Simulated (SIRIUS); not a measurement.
# WC (Qusongite) (P-6m2) in SIRIUS: reference runs

Reference runs on WC (Qusongite): the cell as given.

Everything below comes from runs of SIRIUS 7.12.0. Logs are shortened: lines on timing, memory, paths and dates and some standing lists are left out, and cuts for length are marked. The log counts tension as positive stress, the text compression.

## (1) Starting point

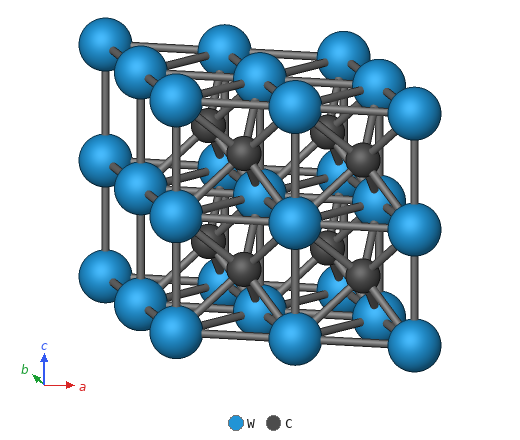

The structure, seen slightly off an axis (tungsten blue, carbon dark grey).

## (2) Single point, PBEsol

Input file sirius.json:

```json
{
  "control": {
    "processing_unit": "cpu",
    "std_evp_solver_name": "lapack",
    "gen_evp_solver_name": "lapack",
    "verbosity": 2,
    "print_forces": true,
    "ortho_rf": true,
    "use_second_variation": true,
    "rmt_max": 3.0,
    "num_bands_to_print": 24,
    "save_wf": true
  },
  "parameters": {
    "electronic_structure_method": "full_potential_lapwlo",
    "xc_functionals": ["XC_GGA_X_PBE_SOL", "XC_GGA_C_PBE_SOL"],
    "core_relativity": "dirac",
    "valence_relativity": "iora",
    "num_fv_states": 25,
    "smearing": "fermi_dirac",
    "smearing_width": 0.0018374661,
    "pw_cutoff": 24,
    "gk_cutoff": 4.53,
    "lmax_apw": 13,
    "lmax_rho": 8,
    "lmax_pot": 8,
    "num_mag_dims": 0,
    "auto_rmt": 0,
    "ngridk": [10, 10, 9],
    "shiftk": [0, 0, 0],
    "num_dft_iter": 80,
    "energy_tol": 1e-07,
    "density_tol": 1e-05,
    "use_symmetry": true
  },
  "settings": {"tol_ne": 1e-10},
  "iterative_solver": {"type": "exact"},
  "mixer": {"type": "anderson", "beta": 0.5, "max_history": 8},
  "unit_cell": {
    "lattice_vectors": [[5.4924889812, 0.0, 0.0], [-2.7462444906, 4.7566349877, 0.0], [0.0, 0.0, 5.3603971251]],
    "atom_types": ["C", "W"],
    "atom_files": {"C": "C.json", "W": "W.json"},
    "atoms": {"C": [[0.6666666667, 0.3333333333, 0.5]], "W": [[0.0, 0.0, 0.0]]}
  }
}
```

Input file C.json:

```json
{
  "name": "carbon",
  "symbol": "C",
  "number": 6,
  "mass": 12.0107,
  "rmin": 1e-06,
  "rmt": 1.5,
  "nrmt": 800,
  "rinf": 14.98,
  "core": "1s",
  "valence": [
    {"basis": [{"enu": 0.33, "dme": 0, "n": 0, "auto": 0}, {"enu": 0.33, "dme": 1, "n": 0, "auto": 0}]},
    {"l": 0, "n": 1, "basis": [{"enu": 0.329, "dme": 0, "n": 0, "auto": 0}]},
    {"l": 1, "n": 2, "basis": [{"enu": 0.43, "dme": 0, "n": 0, "auto": 0}]},
    {"l": 2, "n": 3, "basis": [{"enu": 0.43, "dme": 0, "n": 0, "auto": 0}]},
    {"l": 3, "n": 4, "basis": [{"enu": 0.43, "dme": 0, "n": 0, "auto": 0}]}
  ],
  "lo": [
    {"l": 0, "basis": [{"enu": 0.329, "dme": 0, "n": 0, "auto": 0}, {"enu": 0.329, "dme": 1, "n": 0, "auto": 0}]},
    {"l": 0, "basis": [{"enu": 0.329, "dme": 1, "n": 0, "auto": 0}, {"enu": 0.329, "dme": 2, "n": 0, "auto": 0}]},
    {
      "l": 0,
      "basis": [{"enu": 0.329, "dme": 0, "n": 0, "auto": 0}, {"enu": 5.6623, "dme": 0, "n": 0, "auto": 0}]
    },
    {"l": 1, "basis": [{"enu": 0.43, "dme": 0, "n": 0, "auto": 0}, {"enu": 0.43, "dme": 1, "n": 0, "auto": 0}]},
    {"l": 1, "basis": [{"enu": 0.43, "dme": 1, "n": 0, "auto": 0}, {"enu": 0.43, "dme": 2, "n": 0, "auto": 0}]},
    {"l": 1, "basis": [{"enu": 0.43, "dme": 0, "n": 0, "auto": 0}, {"enu": 6.5633, "dme": 0, "n": 0, "auto": 0}]},
    {"l": 2, "basis": [{"enu": 0.43, "dme": 0, "n": 0, "auto": 0}, {"enu": 0.43, "dme": 1, "n": 0, "auto": 0}]},
    {"l": 2, "basis": [{"enu": 0.43, "dme": 1, "n": 0, "auto": 0}, {"enu": 0.43, "dme": 2, "n": 0, "auto": 0}]},
    {"l": 2, "basis": [{"enu": 0.43, "dme": 0, "n": 0, "auto": 0}, {"enu": 7.3633, "dme": 0, "n": 0, "auto": 0}]},
    {"l": 3, "basis": [{"enu": 0.43, "dme": 0, "n": 0, "auto": 0}, {"enu": 0.43, "dme": 1, "n": 0, "auto": 0}]}
  ],
  "free_atom": [... radial grid and density of the free atom, the start of the SCF ...]
}
```

Input file W.json:

```json
{
  "name": "tungsten",
  "symbol": "W",
  "number": 74,
  "mass": 183.84,
  "rmin": 1e-06,
  "rmt": 2.49,
  "nrmt": 800,
  "rinf": 14.93,
  "core": "1s2s2p3s3p3d4s4p4d",
  "valence": [
    {"basis": [{"enu": 0.33, "dme": 0, "n": 0, "auto": 0}, {"enu": 0.33, "dme": 1, "n": 0, "auto": 0}]},
    {"l": 0, "n": 1, "basis": [{"enu": 0.43, "dme": 0, "n": 0, "auto": 0}]},
    {"l": 1, "n": 2, "basis": [{"enu": 0.43, "dme": 0, "n": 0, "auto": 0}]},
    {"l": 2, "n": 3, "basis": [{"enu": 0.43, "dme": 0, "n": 0, "auto": 0}]},
    {"l": 3, "n": 4, "basis": [{"enu": 0.43, "dme": 0, "n": 0, "auto": 0}]},
    {"l": 4, "n": 5, "basis": [{"enu": 0.43, "dme": 0, "n": 0, "auto": 0}]}
  ],
  "lo": [
    {"l": 0, "basis": [{"enu": 0.43, "dme": 0, "n": 0, "auto": 0}, {"enu": 0.43, "dme": 1, "n": 0, "auto": 0}]},
    {
      "l": 0,
      "basis": [{"enu": -2.2975, "dme": 0, "n": 5, "auto": 1}, {"enu": -2.2975, "dme": 1, "n": 5, "auto": 1}]
    },
    {
      "l": 0,
      "basis": [{"enu": -2.2975, "dme": 1, "n": 5, "auto": 1}, {"enu": 0.43, "dme": 0, "n": 0, "auto": 0}]
    },
    {"l": 0, "basis": [{"enu": 0.43, "dme": 0, "n": 0, "auto": 0}, {"enu": 3.0106, "dme": 0, "n": 0, "auto": 0}]},
    {"l": 1, "basis": [{"enu": 0.43, "dme": 0, "n": 0, "auto": 0}, {"enu": 0.43, "dme": 1, "n": 0, "auto": 0}]},
    {
      "l": 1,
      "basis": [{"enu": -0.9874, "dme": 0, "n": 5, "auto": 1}, {"enu": -0.9874, "dme": 1, "n": 5, "auto": 1}]
    },
    {
      "l": 1,
      "basis": [{"enu": -0.9874, "dme": 1, "n": 5, "auto": 1}, {"enu": 0.43, "dme": 0, "n": 0, "auto": 0}]
    },
    {"l": 1, "basis": [{"enu": 0.43, "dme": 0, "n": 0, "auto": 0}, {"enu": 3.3977, "dme": 0, "n": 0, "auto": 0}]},
    {"l": 2, "basis": [{"enu": 0.43, "dme": 0, "n": 0, "auto": 0}, {"enu": 0.43, "dme": 1, "n": 0, "auto": 0}]},
    {"l": 2, "basis": [{"enu": 0.43, "dme": 1, "n": 0, "auto": 0}, {"enu": 0.43, "dme": 2, "n": 0, "auto": 0}]},
    {"l": 2, "basis": [{"enu": 0.43, "dme": 0, "n": 0, "auto": 0}, {"enu": 2.9461, "dme": 0, "n": 0, "auto": 0}]},
    {"l": 3, "basis": [{"enu": 0.43, "dme": 0, "n": 0, "auto": 0}, {"enu": 0.43, "dme": 1, "n": 0, "auto": 0}]},
    {
      "l": 3,
      "basis": [{"enu": -0.6362, "dme": 0, "n": 4, "auto": 1}, {"enu": -0.6362, "dme": 1, "n": 4, "auto": 1}]
    },
    {
      "l": 3,
      "basis": [{"enu": -0.6362, "dme": 1, "n": 4, "auto": 1}, {"enu": 0.43, "dme": 0, "n": 0, "auto": 0}]
    },
    {"l": 3, "basis": [{"enu": 0.43, "dme": 0, "n": 0, "auto": 0}, {"enu": 4.1719, "dme": 0, "n": 0, "auto": 0}]},
    {"l": 4, "basis": [{"enu": 0.43, "dme": 0, "n": 0, "auto": 0}, {"enu": 0.43, "dme": 1, "n": 0, "auto": 0}]},
    {"l": 4, "basis": [{"enu": 0.43, "dme": 0, "n": 0, "auto": 0}, {"enu": 3.5267, "dme": 0, "n": 0, "auto": 0}]}
  ],
  "free_atom": [... radial grid and density of the free atom, the start of the SCF ...]
}
```

Input file sirius_start.json:

```json
{
  "control": {
    "processing_unit": "cpu",
    "std_evp_solver_name": "lapack",
    "gen_evp_solver_name": "lapack",
    "verbosity": 1,
    "print_forces": false,
    "ortho_rf": true,
    "use_second_variation": true,
    "rmt_max": 3.0,
    "num_bands_to_print": 24,
    "save_wf": false
  },
  "parameters": {
    "electronic_structure_method": "full_potential_lapwlo",
    "xc_functionals": ["XC_LDA_X", "XC_LDA_C_PW"],
    "core_relativity": "dirac",
    "valence_relativity": "iora",
    "num_fv_states": 25,
    "smearing": "fermi_dirac",
    "smearing_width": 0.0055123983,
    "pw_cutoff": 24,
    "gk_cutoff": 3.63,
    "lmax_apw": 13,
    "lmax_rho": 8,
    "lmax_pot": 8,
    "num_mag_dims": 0,
    "auto_rmt": 0,
    "ngridk": [4, 4, 4],
    "shiftk": [0, 0, 0],
    "num_dft_iter": 30,
    "energy_tol": 0.01,
    "density_tol": 0.05,
    "use_symmetry": true
  },
  "settings": {"tol_ne": 1e-10},
  "iterative_solver": {"type": "exact"},
  "mixer": {"type": "anderson", "beta": 0.5, "max_history": 8},
  "unit_cell": {
    "lattice_vectors": [[5.4924889812, 0.0, 0.0], [-2.7462444906, 4.7566349877, 0.0], [0.0, 0.0, 5.3603971251]],
    "atom_types": ["C", "W"],
    "atom_files": {"C": "C.json", "W": "W.json"},
    "atoms": {"C": [[0.6666666667, 0.3333333333, 0.5]], "W": [[0.0, 0.0, 0.0]]}
  }
}
```

Potentials or basis: all-electron FP-LAPW, apw+lo standard.

Run with:

```sh
OMP_NUM_THREADS=1 sirius.scf --input=sirius_start.json --output=start.json
OMP_NUM_THREADS=1 sirius.scf --input=sirius.json --output=output.json --task=1
```

The program printed:

```text
[info] SIRIUS version : 7.12.0
[info] number of MPI ranks           : 1
[info] MPI grid                      : 1 1
[info] maximum number of OMP threads : 1
[fft] FFT context for density and potential
[fft] =====================================
[fft]   plane wave cutoff                     : 24
[fft]   grid size                             : 45 45 45   total : 91125
[fft]   grid limits                           : -22 22   -22 22   -22 22
[fft]   number of G-vectors within the cutoff : 32645
[fft]   number of G-shells                    : 1657
[fft] FFT context for coarse grid
[fft] =====================================
[fft]   plane wave cutoff                     : 9.06
[fft]   grid size                             : 18 18 18   total : 5832
[fft]   grid limits                           : -8 9   -8 9   -8 9
[fft]   number of G-vectors within the cutoff : 1737
[fft]   number of G-shells                    : 117
[unit cell] lattice vectors
[unit cell]   a1 :       5.4924889812      0.0000000000      0.0000000000
[unit cell]   a2 :      -2.7462444906      4.7566349877      0.0000000000
[unit cell]   a3 :       0.0000000000      0.0000000000      5.3603971251
[unit cell] reciprocal lattice vectors
[unit cell]   b1 :       1.1439595653      0.6604653630     -0.0000000000
[unit cell]   b2 :       0.0000000000      1.3209307259      0.0000000000
[unit cell]   b3 :       0.0000000000     -0.0000000000      1.1721492196
[unit cell] unit cell volume :       140.04447698 [a.u.^3]
[unit cell] 1/sqrt(omega)    :         0.08450200
[unit cell] MT volume        :        78.80475313 (56.27%)
[unit cell] IT volume        :        61.23972385 (43.73%)
[unit cell] number of atom types : 2
[unit cell] type id : 0 symbol :  C mt_radius :   1.500000 num_atoms : 1
[unit cell] type id : 1 symbol :  W mt_radius :   2.490000 num_atoms : 1
[unit cell] total number of atoms : 2
[unit cell] number of symmetry classes : 2
[unit cell] atom id  type id  class id             position                      vector_field
[unit cell] ------------------------------------------------------------------------------------------
[unit cell]      0        0        0      0.66667   0.33333   0.50000      0.00000   0.00000   0.00000
[unit cell]      1        1        1      0.00000   0.00000   0.00000      0.00000   0.00000   0.00000
[unit cell] atom id         position (Cartesian, a.u.)
[unit cell] ---------------------------------------------
[... 413 lines left out ...]
[generate_core_charge_density] atom class : 0
[generate_core_charge_density]   n,l,k : 1 0 1  energy :          -9.18905209
[generate_core_charge_density] atom class : 1
[generate_core_charge_density]   n,l,k : 1 0 1  energy :       -2548.82009304
[generate_core_charge_density]   n,l,k : 2 0 1  energy :        -439.06621555
[generate_core_charge_density]   n,l,k : 2 1 1  energy :        -419.83994898
[generate_core_charge_density]   n,l,k : 2 1 2  energy :        -370.14818806
[generate_core_charge_density]   n,l,k : 3 0 1  energy :        -100.57232870
[generate_core_charge_density]   n,l,k : 3 1 1  energy :         -92.01376244
[generate_core_charge_density]   n,l,k : 3 1 2  energy :         -81.26915103
[generate_core_charge_density]   n,l,k : 3 2 2  energy :         -66.86199253
[generate_core_charge_density]   n,l,k : 3 2 3  energy :         -64.52477899
[... 28 lines left out ...]
[find] valence_eval_sum               :     -13.39237983
[find] core_eval_sum                  :   -9889.17643899
[find] kinetic energy                 :   18244.96218763
[find] enuc                           :  -20259.24108775
[find] <rho|V^{XC}>                   :    -429.10992368
[find] <rho|E^{XC}>                   :    -325.88089041
[find] <mag|B^{XC}>                   :       0.00000000
[find] <rho|V^{H}>                    :  -27718.42108276
[find] smearing (-TS)                 :      -0.00006564
[find] SCF correction                 :      -0.00001058
[find] Total energy                   :  -16199.37034248 (Ha),  -32398.74068497 (Ry)
[find] Free energy (E-TS)             :  -16199.37040812 (Ha),  -32398.74081625 (Ry)
[find] band gap (eV)                  :       0.00000000
[find] Efermi                         :       0.52496997
[find] iteration : 7, RMS (target) : 1.0730e-06 (1.0000e-05) , energy difference (target) : -1.0696e-09 (1.0000e-07)
[find] converged after 8 SCF iterations!
Warning in function "check_num_electrons" at src/density/density.cpp:1179
wrong number of electrons
  obtained value : 79.9999
  target value : 80
  difference : 5.62155e-05
  total core leakage : 5.30054e-05
    atom class : 0, core leakage : 5.19232e-05
    atom class : 1, core leakage : 1.08221e-06
[find] Charges and magnetic moments
[find] --------------------------------------------------------------------------------
[find] atom      charge    core leakage
[find] --------------------------------------------------------------------------------
[find]    0    4.428450    5.192320e-05
[find]    1   72.236726    1.082207e-06
[find] total core leakage    : 5.30054117e-05
[find] interstitial charge   : 3.334768
[find] total charge          : 79.999944
[find] Energy
[find] --------------------------------------------------------------------------------
[find] valence_eval_sum               :     -13.39237983
[find] core_eval_sum                  :   -9889.17643899
[find] kinetic energy                 :   18244.96218763
[find] enuc                           :  -20259.24108775
[find] <rho|V^{XC}>                   :    -429.10992368
[find] <rho|E^{XC}>                   :    -325.88089041
[find] <mag|B^{XC}>                   :       0.00000000
[find] <rho|V^{H}>                    :  -27718.42108276
[find] smearing (-TS)                 :      -0.00006564
[find] SCF correction                 :      -0.00001058
[find] Total energy                   :  -16199.37034248 (Ha),  -32398.74068497 (Ry)
[find] Free energy (E-TS)             :  -16199.37040812 (Ha),  -32398.74081625 (Ry)
[find] band gap (eV)                  :       0.00000000
[find] Efermi                         :       0.52496997
[ground_state]
[ground_state] ==== total Forces in Ha/bohr =====
[ground_state] atom:    0, force:      -0.0000000      0.0000000      0.0000000
[ground_state] atom:    1, force:      -0.0000000     -0.0000000      0.0000000
[ground_state] ==== contribution from density =====
[ground_state] atom:    0, force:       0.0000000     -0.0000000      0.0000000
[ground_state] atom:    1, force:       0.0000000     -0.0000000      0.0000000
[ground_state] ==== contribution from Hartree potential =====
[ground_state] atom:    0, force:       0.0000000     -0.0000000      0.0000000
[ground_state] atom:    1, force:       0.0000000      0.0000000      0.0000000
[ground_state] ==== contribution from IBS =====
[ground_state] atom:    0, force:      -0.0000000      0.0000000      0.0000000
[ground_state] atom:    1, force:      -0.0000000     -0.0000000      0.0000000
```

Wall time 2.1 min (1 thread of Arm Neoverse V1, shared host); peak memory 0.71 GiB.

Results:

```yaml
Free_energy: -440807.3251 eV
Band_gap_on_the_k_mesh: none (metal or under the smearing width)
All_electrons_inside_the_program's_atomic_spheres: W 72.24; C 4.43 (radii C 1.5, W 2.49 bohr)
```

Levels at points of the mesh, in eV from the Fermi level:
```
           k point  band 13  band 14  band 15  band 16  band 17  band 18  band 19  band 20
(0.00, 0.00, 0.00)    -4.32    -3.33    -3.33     0.12     3.23     3.23     5.65     5.65
(0.50, 0.00, 0.00)    -7.03    -3.61    -3.58    -0.43     2.34     4.55     4.90     6.87
```

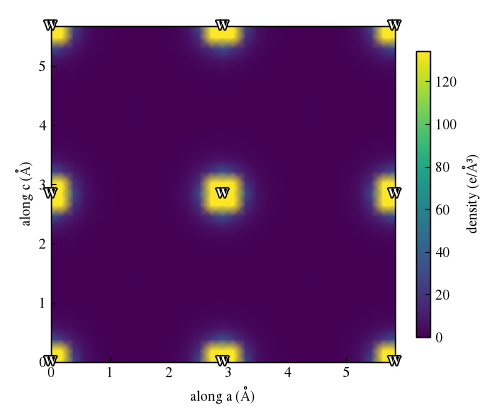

Electron density as the program wrote it (all-electron density) in the ac plane at y = 0.000 (fractional), which holds W.

Spin-orbit coupling is left out, which matters for the levels of W.
